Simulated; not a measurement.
## Single-point calculation, with input and output: BaTiO$_{3}$

- system: BaTiO$_{3}$ (Pm-3m, 10 atoms in the cell)
- method: DFT, r2SCAN, plane waves, PAW, no spin polarisation

The structure derives from an entry of the Crystallography Open Database. Figures and captions count atoms from 1; the log counts them from 0 in places.

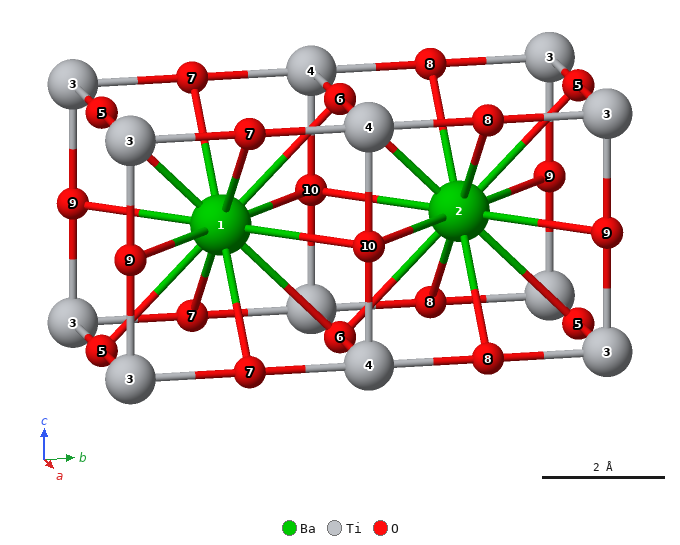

*The input geometry (ball-and-stick view of the cell of the calculation, seen slightly off an axis; atoms are numbered from 1 in the order of the input).*

**Results in brief**

- outcome: converged
- space group (tolerance 0.01 Å): Pm-3m (221)
- electrons treated: 80
- free energy: −20367.5230 eV
- Fermi energy: 10.741 eV
- pressure: −4.97 GPa
- largest force (length of the vector): under 0.001 eV/Å
- hardware: 1 thread of Intel Xeon (Granite Rapids), 64 GiB of memory available, shared host
- wall time: 11 s
- peak memory: 1.3 GiB

**Remarks**

Settings noted for this run: accuracy set to high.

**Input file**
```yaml
crystal:
  lattice:
    - [4.03336596, 0.0, 0.0]
    - [0.0, 8.06673191, 0.0]
    - [0.0, 0.0, 4.03336596]
  atoms:
    - { symbol: Ba, position: [0.5, 0.25, 0.5] }
    - { symbol: Ba, position: [0.5, 0.75, 0.5] }
    - { symbol: Ti, position: [0.0, 0.0, 0.0] }
    - { symbol: Ti, position: [0.0, 0.5, 0.0] }
    - { symbol: O, position: [0.5, 0.0, 0.0] }
    - { symbol: O, position: [0.5, 0.5, 0.0] }
    - { symbol: O, position: [0.0, 0.25, 0.0] }
    - { symbol: O, position: [0.0, 0.75, 0.0] }
    - { symbol: O, position: [0.0, 0.0, 0.5] }
    - { symbol: O, position: [0.0, 0.5, 0.5] }
  symmetry: { tolerance: 0.0003 }
kpoints:
  mp_grid: { grid: [5, 3, 5], shift: [0, 0, 0] }
magnetization:
  spin_polarized: false
scf:
  occupations: { method: fermi_dirac }
hamiltonian:
  pseudopotentials: { kind: paw }
  xc: r2scan
basis:
  ecutwfc: 500
output:
  forces: true
  stress: true
  eigenvalues: true
  write_density: true
  write_potential: true
  elf: true
  volumetric_format: npy
accuracy: high
```

Launch command:
```bash
dft run input.yaml --threads 1 --pin off --max-ram 2560MiB --backend cpu --events-out ev --progress --plain --runs-dir out
```

**Output**
```
Engine: dft, x86_64-unknown-linux-gnu
Pseudopotentials: kind: paw
Pseudopotential: Ba, paw, valence charge 10, recommended cutoff 500 eV (meta_gga), Ba.paw
Pseudopotential: Ti, paw, valence charge 12, recommended cutoff 500 eV (meta_gga), Ti.paw
Pseudopotential: O, paw, valence charge 6, recommended cutoff 500 eV (meta_gga), O.paw
Functional definition: r2SCAN
  parameter k0 = 0.174
  parameter k1 = 0.065
  parameter a1 = 4.9479
  exchange = r2scan_x(k0 = k0, k1 = k1, a1 = a1)
  correlation = r2scan_c
Crystal: 10 atoms, lattice volume = 131.230 Å³
Basis set: ecut = 500 eV, 3397 PW (Γ), exchange–correlation on 180×360×180 points (125 copies of the dense FFT grid, shifted against one another)
Bands: 50, of which v1, the nominal top of the filled ones, is band 40 counted from 1 (39 counted from 0)
Symmetry: 32 space group operations
Space group: Pm-3m (ITA 221), of the structure as read, at distance tolerance 1.5e-3 Å
k-points: 12 of 75
Non-local potential: Ba, projectors of the file, l = 0: 3, l = 1: 2, l = 2: 2, l = 3: 2
Non-local potential: Ti, projectors of the file, l = 0: 3, l = 1: 2, l = 2: 3, l = 3: 1
Non-local potential: O, projectors of the file, l = 0: 2, l = 1: 2, l = 2: 1
PAW form: soft (Blöchl's): semilocal exchange-correlation on the pseudo side does not see the compensation charge
PAW frozen core: Ba, regenerated for the run's functional (the file was generated under x = pbe(κ = 0.804, μ = 0.2195149727645171), c = pbe(β = 0.06672455060314922))
PAW frozen core: Ti, regenerated for the run's functional (the file was generated under x = pbe(κ = 0.804, μ = 0.2195149727645171), c = pbe(β = 0.06672455060314922))
PAW frozen core: O, regenerated for the run's functional (the file was generated under x = pbe(κ = 0.804, μ = 0.2195149727645171), c = pbe(β = 0.06672455060314922))
PAW one-centre angular grid: Ba, 302 points (default); XC on 160 Gauss nodes
PAW one-centre angular grid: Ti, 590 points (default); XC on 160 Gauss nodes
PAW one-centre angular grid: O, 302 points (default); XC on 160 Gauss nodes
Initial density: superposition of atomic densities (neutral atoms: chi_scale 0, normalization atom), corrected by the library's trained network
Initial wavefunctions: pseudopotential atomic-orbital guess
Functional: x = r2scan, c = r2scan; τ floored in thin density (d = 2e-4 eV/Å³)
SCF iter   1: F=—  HF=-20367.356068 eV  |F-HF|=—  |Δ(HF+E_count)|=         —  Δρ=2.21e-2  dr2=8.19e-1  dr2_τ=4.62e-1  ethr=1.77e-3  ⟨swp⟩=6.2  Hψ=2544  notcnv=0
preconditioner: auto → Resta (q_TF=auto, 2.512 Å⁻¹)  ε∞=5.1  [insulator: Δε(μ)=2.696 eV  Ē_g=12.735 eV  σ=0.100 eV  W_gap=1.00  n_scr=38 (ndim 8)  ℏωp=25.9 eV  f_vac=0.000  D(μ)=0.00/eV (n_scr^D=0)  ε∞_Penn≈5.1]
SCF iter   2: F=—  HF=-20367.540780 eV  |F-HF|=—  |Δ(HF+E_count)|=   1.85e-1  Δρ=1.19e-2  dr2=1.18e-1  dr2_τ=4.57e-2  ethr=1.02e-3  ⟨swp⟩=3.3  Hψ=1165  notcnv=0  defer=20
SCF iter   3: F=—  HF=-20367.525074 eV  |F-HF|=—  |Δ(HF+E_count)|=   1.57e-2  Δρ=3.67e-3  dr2=1.22e-2  dr2_τ=8.84e-4  ethr=1.47e-4  ⟨swp⟩=2.0  Hψ=896  notcnv=0  defer=20
SCF iter   4: F=—  HF=-20367.523351 eV  |F-HF|=—  |Δ(HF+E_count)|=   1.72e-3  Δρ=1.53e-3  dr2=2.26e-3  dr2_τ=3.46e-4  ethr=1.53e-5  ⟨swp⟩=2.0  Hψ=925  notcnv=0  defer=20
SCF iter   5: F=—  HF=-20367.523036 eV  |F-HF|=—  |Δ(HF+E_count)|=   3.15e-4  Δρ=3.15e-4  dr2=1.01e-4  dr2_τ=7.93e-6  ethr=2.82e-6  ⟨swp⟩=2.4  Hψ=870  notcnv=0  defer=20
SCF iter   6: F=—  HF=-20367.523043 eV  |F-HF|=—  |Δ(HF+E_count)|=   6.84e-6  Δρ=8.21e-5  dr2=9.91e-6  dr2_τ=7.23e-7  ethr=1.27e-7  ⟨swp⟩=2.2  Hψ=892  notcnv=0  defer=20
SCF iter   7: F=—  HF=-20367.523043 eV  |F-HF|=—  |Δ(HF+E_count)|=   2.44e-7  Δρ=4.27e-5  dr2=2.11e-6  dr2_τ=2.47e-7  ethr=1.24e-8  ⟨swp⟩=2.0  Hψ=835  notcnv=0  defer=20
SCF iter   8: F=—  HF=-20367.523042 eV  |F-HF|=—  |Δ(HF+E_count)|=   3.28e-7  Δρ=9.40e-6  dr2=1.22e-7  dr2_τ=1.13e-8  ethr=2.64e-9  ⟨swp⟩=2.0  Hψ=918  notcnv=0  defer=20
iter 9 met the thresholds in force, and the SCF goes on for the forces or the stress (scf.convergence.dr2_threshold)
SCF iter   9: F=-20367.523042 eV  HF=-20367.523042 eV  |F-HF|=3.38e-10  |Δ(HF+E_count)|=   9.71e-9  Δρ=9.61e-7  dr2=6.48e-10  dr2_τ=1.34e-10  ethr=1.25e-10  ⟨swp⟩=11.6  Hψ=3729  notcnv=0
SCF iter  10: F=-20367.523042 eV  HF=-20367.523042 eV  |F-HF|=1.82e-11  |Δ(HF+E_count)|=  4.40e-10  Δρ=1.70e-7  dr2=3.86e-11  dr2_τ=4.09e-12  ethr=1.00e-12  ⟨swp⟩=6.0  Hψ=2747  notcnv=0
SCF 1 converged in 10 iterations: F = -20367.523042 eV  dr2 = 3.86e-11
  greatest PAW one-centre occupation: 0.999 electrons in one spin orbital (limit 2), on the Ti atom at site 3 (counted from 0), in its partial waves of l = 0
```

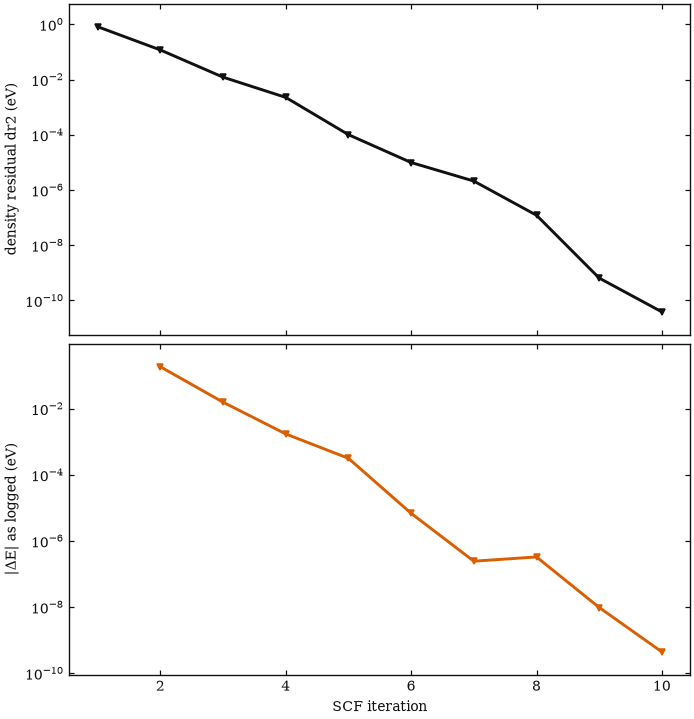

*Convergence of the self-consistent field: density residual dr2 and size of the energy change against the SCF iteration.*

The residual falls at every step.

```
SCF converged after 10 iterations
Free energy (F): -20367.523042 eV
Harris-Foulkes:  -20367.523042 eV  (|F-HF|=1.82e-11)
Internal energy: -20367.523019 eV  (E = F + TS)
E sigma→0 (E₀):  -20367.523031 eV
Entropy (-TS):   -0.000023 eV (-0.002 meV/atom)
Fermi energy:    10.740766 eV
--- Per-component energies (eV) ---
  E_band       = -375.007293
  E_kinetic    = 1941.059980
  E_local      = -4238.193302  (includes V_loc(G=0)·N_el)
  E_nonlocal   = 398.152257
  E_hartree    = 1648.422154
  E_xc         = -949.122717
  E_vxc        = -1206.389141  (∫ρ·V_xc dr)
  E_paw        = -13568.722241  (= ΣΔE_a)
  E_vpaw       = -640.025855  (= ΣTr[D̂ρ^β])
  E_aug_tail   = 0.005813  (compensation charges beyond the density's cutoff)
  E_vtau       = 73.538568  (kinetic-family band-sum trace: ∫τ·v_τ [+ j·A + Jᵃ·Aᵃ] dr)
  E_ewald      = -5598.567235
  E_core_change = -0.557728  (= ΣΔE_core)
  E_smearing   = -0.000023  (= −TS)
  E_closure    = -0.000000  (closes the sum)
  Σ components = -20367.523042   (vs F -20367.523042, Δ=0.00e0)
--- Forces (eV/Å), atoms counted from 1 ---
  atom   1  Ba     0.00000000    -0.00000000     0.00000000
  atom   2  Ba     0.00000000    -0.00000000     0.00000000
  atom   3  Ti     0.00000000     0.00000000     0.00000000
  atom   4  Ti    -0.00000000     0.00000000     0.00000000
  atom   5  O     -0.00000000    -0.00000000    -0.00000000
  atom   6  O      0.00000000    -0.00000000    -0.00000000
  atom   7  O      0.00000000    -0.00000000    -0.00000000
  atom   8  O      0.00000000     0.00000000    -0.00000000
  atom   9  O      0.00000000    -0.00000000    -0.00000000
  atom  10  O      0.00000000     0.00000000    -0.00000000
  max |Σ_I F_I| component: 1.61e-28 eV/Å
--- Stress (GPa, compression-positive) ---
       -4.968773       0.000000       0.000000
        0.000000      -4.983197      -0.000000
        0.000000      -0.000000      -4.968773
  P = ⅓ Tr σ = -4.9736 GPa (-49.736 kbar)
--- Band table (eV; the first three rows and the last of 12) ---
  k-point 0: bands = ["-49.3066", "-49.3058", "-24.4813", "-24.4316", "-24.4316", "-24.4315", "-24.4298", "-24.4298", "-15.6882", "-15.5710", "-8.2916", "-8.1035", "-7.4685", "-7.4676", "-7.4395", "-7.1833", "-0.4612", "-0.4612", "-0.4611", "-0.2983", "-0.2983", "-0.1072", "5.6593", "6.9456", "6.9456", "7.3337", "7.3343", "7.3343", "7.8096", "7.8680", "7.8880", "7.8880", "8.5683", "8.5683", "8.5689", "8.9700", "8.9700", "9.5339", "9.5340", "9.5340", "11.7677", "11.7678", "11.7678", "11.8812", "13.3936", "13.3936", "13.7488", "13.7489", "13.7534", "15.3526"]
  k-point 1: bands = ["-49.3064", "-49.3056", "-24.4804", "-24.4489", "-24.4468", "-24.4310", "-24.4309", "-24.4292", "-15.6484", "-15.5453", "-8.1297", "-8.1279", "-7.4585", "-7.4174", "-7.4103", "-7.2526", "-0.4067", "-0.4066", "-0.3852", "-0.3378", "-0.2591", "-0.2339", "5.6055", "6.6318", "6.6653", "6.7427", "6.9873", "7.2400", "7.2404", "7.6108", "8.1936", "8.2381", "8.2384", "8.3012", "8.5524", "8.5980", "8.7469", "9.0001", "9.2992", "9.2992", "11.8062", "12.4054", "12.4055", "12.4679", "13.3987", "13.4804", "13.7505", "14.3012", "14.6617", "15.9952"]
  k-point 2: bands = ["-49.3059", "-49.3051", "-24.4788", "-24.4767", "-24.4740", "-24.4300", "-24.4299", "-24.4282", "-15.5824", "-15.5031", "-8.2635", "-7.8303", "-7.4428", "-7.3835", "-7.3668", "-7.2237", "-0.5038", "-0.4853", "-0.3145", "-0.3144", "-0.1407", "-0.1245", "5.4504", "5.8139", "5.8697", "5.8918", "6.9967", "6.9967", "7.0904", "7.1864", "7.9227", "7.9227", "7.9234", "7.9263", "8.0089", "8.7208", "8.7489", "9.0127", "9.0128", "9.5621", "11.8701", "13.2583", "13.2584", "13.2791", "13.4082", "13.7529", "13.7726", "14.6040", "15.6629", "17.1174"]
  k-point 11: bands = ["-49.3050", "-49.3046", "-24.4738", "-24.4736", "-24.4727", "-24.4726", "-24.4647", "-24.4405", "-15.4948", "-15.4624", "-7.7482", "-7.4933", "-7.3627", "-7.3320", "-7.2984", "-7.2913", "-0.9438", "-0.9235", "-0.6874", "-0.6548", "-0.6373", "-0.3089", "5.5081", "5.5512", "5.9559", "5.9608", "6.1639", "6.2722", "6.8467", "7.0237", "7.2536", "7.2842", "7.2921", "7.5076", "8.8045", "8.9577", "9.2792", "9.3370", "9.5079", "9.5200", "13.4141", "13.4414", "13.7446", "13.7648", "13.7683", "13.8515", "15.3838", "16.7140", "17.1386", "17.1955"]
```

**File rho_z.tsv**
```
# z_ang	rho[e/angstrom^3]
# format = dft-planar-average/11
# lattice	4.033365960	0.000000000	0.000000000
# lattice	0.000000000	8.066731910	0.000000000
# lattice	0.000000000	0.000000000	4.033365960
# sites	10
# site	56	2.016682980	2.016682977	2.016682980
# site	56	2.016682980	6.050048932	2.016682980
# site	22	0.000000000	0.000000000	0.000000000
# site	22	0.000000000	4.033365955	0.000000000
# site	8	2.016682980	0.000000000	0.000000000
# site	8	2.016682980	4.033365955	0.000000000
# site	8	0.000000000	2.016682977	0.000000000
# site	8	0.000000000	6.050048932	0.000000000
# site	8	0.000000000	0.000000000	2.016682980
# site	8	0.000000000	4.033365955	2.016682980
0.000000	1.517376e0
0.112038	1.456425e0
0.224076	1.283046e0
0.336114	1.030844e0
0.448152	7.571445e-1
0.560190	5.209686e-1
0.672228	3.546300e-1
0.784266	2.578648e-1
0.896304	2.154829e-1
1.008341	2.121106e-1
1.120379	2.370824e-1
1.232417	2.839742e-1
1.344455	3.466807e-1
1.456493	4.207225e-1
1.568531	5.034357e-1
1.680569	5.882358e-1
1.792607	6.633837e-1
1.904645	7.154074e-1
2.016683	7.339583e-1
2.128721	7.154074e-1
2.240759	6.633837e-1
2.352797	5.882358e-1
2.464835	5.034357e-1
2.576873	4.207225e-1
2.688911	3.466807e-1
2.800949	2.839742e-1
2.912987	2.370824e-1
3.025024	2.121106e-1
3.137062	2.154829e-1
3.249100	2.578648e-1
3.361138	3.546300e-1
3.473176	5.209686e-1
3.585214	7.571445e-1
3.697252	1.030844e0
3.809290	1.283046e0
3.921328	1.456425e0
```

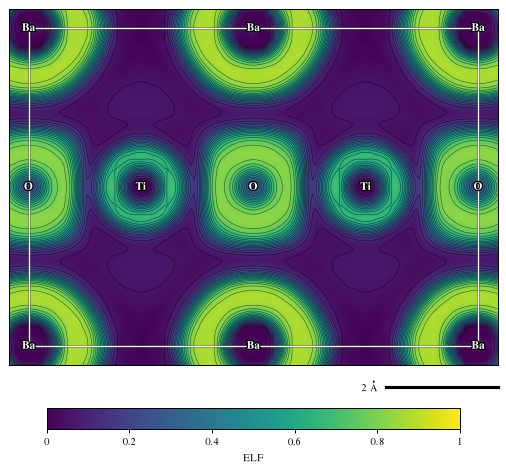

*Electron localisation function on the (101̄) plane of the calculation cell.*

The section cuts through Ba, Ti and O sites. Ti–O (2.02 Å): the ELF is about 0.20 at the midpoint. The strong features right at Ba and Ti lie inside the PAW spheres (semicore, d or f shells) and say nothing about bonding. The fields are those of the smooth PAW valence density.

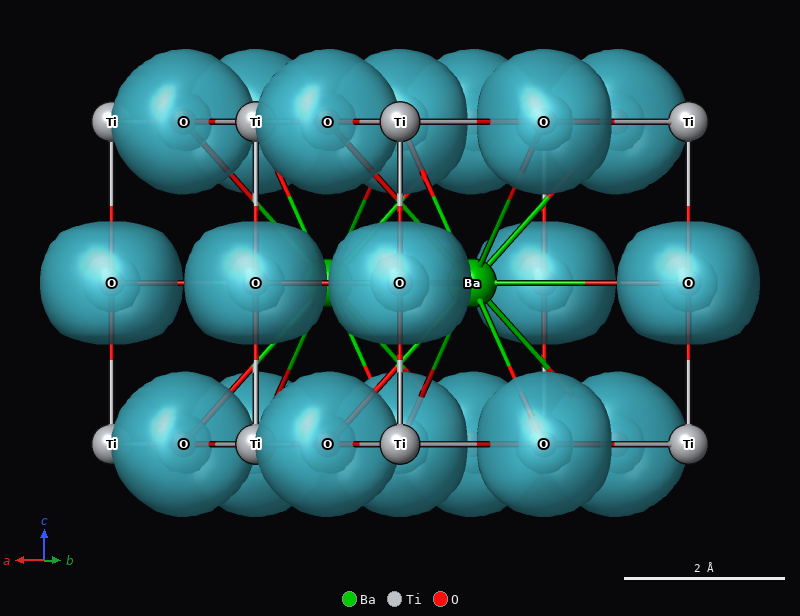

*Isosurface of the electron localisation function at 0.7 (cyan), seen along [110]. Core shells and regions of very low density are left out. Sticks mark near contacts. The outline is the calculation cell.*

Values along some short contacts: Ti–O (2.02 Å): the ELF is about 0.20 at the midpoint. Ba–O (2.85 Å): the ELF is about 0.10 at the midpoint (a contact without a shared pair).
